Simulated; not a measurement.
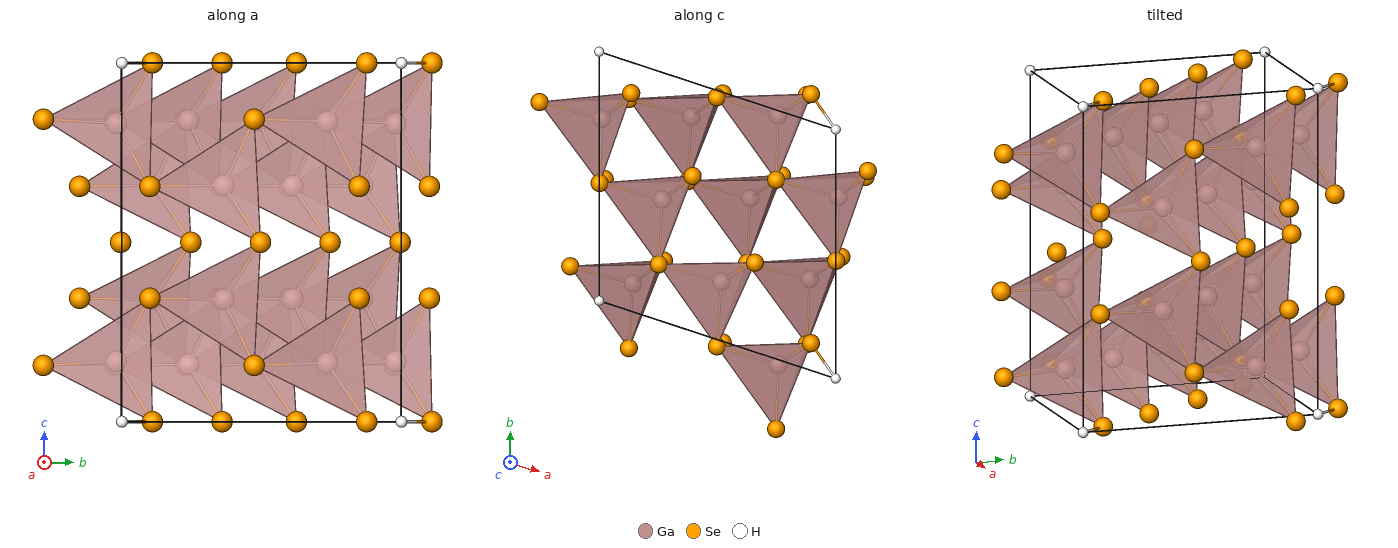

We look at a polyhedral model of the crystal along the a axis, along the c axis and slightly off an axis. The frame is the simulation cell; atoms at its boundary are shown with their periodic copies. Some atoms of the next cells are drawn as well.

Characterise what is shown.

The solid is Ga$_{16}$HSe$_{24}$. The cell holds 41 atoms (16 Ga, 1 H, 24 Se), Z = 1. The polyhedra are GaSe4 tetrahedra; they share corners. The coordination shell of Ga holds four Se in a distorted tetrahedral arrangement. The neighbours of H is one Se. The bonds build a three-dimensional framework.

Starting structure: a structure listed in the Materials Project, repeated into a supercell with a point defect put in. The atoms were relaxed in a fixed cell with DFT PBEsol, scalar-relativistic, plane waves, PAW.

Timing: the PBEsol relaxation behind this (41 atoms in its input) needed 24 min on 4 threads of AMD EPYC 9R45 (Zen 5), with a peak memory of 6.7 GiB. The host was shared, so the time is rough. The program was a development build.
